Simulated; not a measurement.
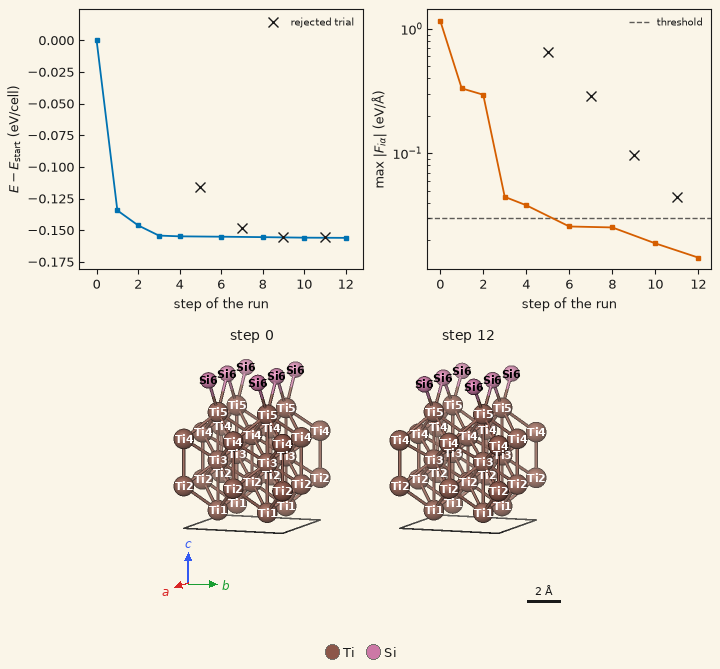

First and last geometry of a constrained relaxation of a slab of composition Ti5Si (cut from the Im-3m phase), with the history of the run. The picture is a ball-and-stick view of the 2 × 2 repeat of the cell, outlined in the plane, without the vacuum, seen slightly off an axis.

Case: Si put at a bridge Ti-Ti site. The slab is the (1 0 0) face of Ti with Si on it. 2 atoms are held fixed.

These are results of DFT r2SCAN, scalar-relativistic, plane waves, PAW, not measurements. (plane-wave cutoff 500 eV; k-point mesh 9 × 9 × 1; occupations gaussian; smearing width 0.1 eV; no spin polarisation; dipole correction; atoms relaxed in a fixed cell; force threshold 0.03 eV/Å; at most 70 steps)

### Read the history and describe the run.

It converged. Over 8 accepted moves (12 points after the start) the energy falls by 0.156 eV per cell of the calculation. Largest force component left free by the constraints: 1.2 eV/Å at the start, 0.014 eV/Å at the end. The line search rejected the trial steps at points 5, 7, 9, 11 of the run, counted from 0. The forces were under the threshold at step 6 (counted from 0), but the run went on from there. The atom that moves furthest is Si6 (0.24 Å along the normal (−c)). By element the largest moves are Si 0.24 Å, Ti 0.09 Å. The cell stays as it was. Some distances before and after: Ti5–Si6 2.720 → 2.513 Å, Ti2–Ti4 2.928 → 2.838 Å, Ti3–Ti4 2.724 → 2.650 Å, Ti4–Ti5 2.767 → 2.828 Å. Bond angles that change, for instance: Ti5–Si6–Ti5 73.4° → 80.6°.

Limits of the set-up: the periodic images lie only 3.3 Å apart, so the values are limited by the cell's size.

Run time: the r2SCAN relaxation behind this (6 atoms in its input) took 7.7 min of wall time on 2 threads of Arm Neoverse V1, with a peak memory of 1 GiB. The command was `dft run input.yaml --threads 2 --pin off --max-ram 5120MiB --backend cpu --events-out ev --progress --plain --runs-dir out`. The host was shared with other jobs. The program was a development build.
